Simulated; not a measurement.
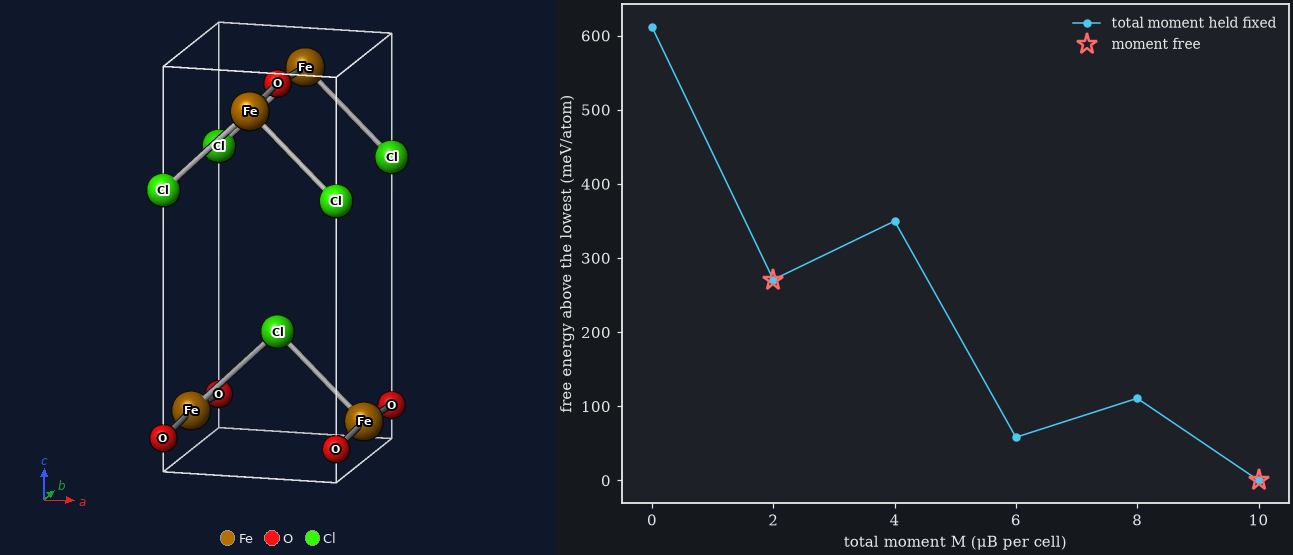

Beside the plot: the structure in its conventional cell.

Fixed-spin-moment scan.
FeClO (Pmmn, 6 atoms in the cell); the program, DFT, PBE+U, PAW, plane waves, scalar-relativistic; cutoff 420 eV, 6×6×3 k-mesh, Gaussian smearing of 0.05 eV, collinear spins, U = 5.3 eV on Fe d.

**What does the curve say about the magnetic state?**

Among the held moments the energy is lowest at M = 10 μB (the edge of the range scanned). The best free run ends at M = 10.0 μB, level with the bottom of the curve. The curve has 2 local minima, at M = 2 and 6 μB; under a Hubbard U, a held point can also sit in a higher orbital state. Antiparallel orders weren't tried, and these are the states found from these starts; lower ones may exist.

**How far does the point at M = 0 lie above the minimum?**

About 610 meV/atom. That run is non-magnetic, so this is the energy of forming the moments, not the difference to an antiparallel order, which the scan doesn't reach.

Time and hardware: 8 timed runs behind this (inputs of 6 atoms) took 5.3 to 15 s of wall time each (median 8.5 s), on 2 threads (processor not recorded). The program was a development build.
